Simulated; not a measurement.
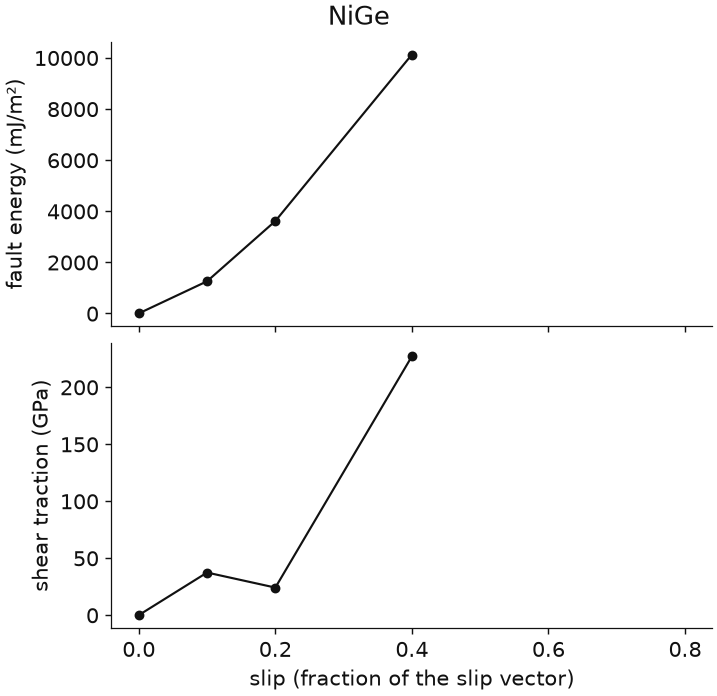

The plot gives the computed fault energy and shear traction against slip for NiGe, space group Pnma (No. 62).

Starting cell:
```yaml
crystal:
  lattice:
    - [-5.39666, 0.00000, 0.00000]
    - [0.00000, -3.48088, 0.00000]
    - [0.00000, 0.00000, 11.69216]
  atoms:
    - { symbol: Ni, position: [0.00572, 0.25000, 0.84509] }
    - { symbol: Ni, position: [0.00572, 0.25000, 0.34509] }
    - { symbol: Ni, position: [0.99428, 0.75000, 0.15491] }
    - { symbol: Ni, position: [0.99428, 0.75000, 0.65491] }
    - { symbol: Ni, position: [0.49428, 0.75000, 0.09509] }
    - { symbol: Ni, position: [0.49428, 0.75000, 0.59509] }
    - { symbol: Ni, position: [0.50572, 0.25000, 0.90491] }
    - { symbol: Ni, position: [0.50572, 0.25000, 0.40491] }
    - { symbol: Ge, position: [0.18967, 0.25000, 0.04372] }
    - { symbol: Ge, position: [0.18967, 0.25000, 0.54372] }
    - { symbol: Ge, position: [0.81033, 0.75000, 0.95628] }
    - { symbol: Ge, position: [0.81033, 0.75000, 0.45628] }
    - { symbol: Ge, position: [0.31033, 0.75000, 0.79372] }
    - { symbol: Ge, position: [0.31033, 0.75000, 0.29372] }
    - { symbol: Ge, position: [0.68967, 0.25000, 0.20628] }
    - { symbol: Ge, position: [0.68967, 0.25000, 0.70628] }
```

How it was computed, with an electronic-structure code: rigid slide of a crystal across a plane by tilting cell vector c, one fault a cell, unrelaxed, by plane-wave density functional theory with PAW datasets, free energies less that of the undisturbed cell; scalar-relativistic. Level: PBE, no spin polarisation.

- wave cutoff: 420 eV
- k mesh: 7×11×4
- occupations: Gaussian
- smearing width: 0.15 eV
- k shift: (0, 0, 0) (mesh steps)
- start: relaxed
- height of the cut: 0 (fraction of cell vector c)
- slip vector: (1, -1) (multiples of cell vectors a and b)

The point at slip 0.8 is left out of the plot. What does the calculation give there?

```tsv
slip (fraction of the slip vector)	fault energy (mJ/m²)	shear traction (GPa)
0.8	6077.1	-153
```

Caveats: atoms far too close at some points of the scan; no spin polarisation, a magnetic state may lie lower.

Time and hardware: 5 of the runs behind this (PBE single point; inputs of 16 atoms) needed 87 s to 3.3 min of wall time each (median 3.2 min), on 2 threads of Arm Neoverse V1. Launch command: `dft run input.yaml --threads 2 --pin off --max-ram 5120MiB --backend cpu --events-out ev --progress --plain --runs-dir out`. The hosts were shared, and the program was a development build.
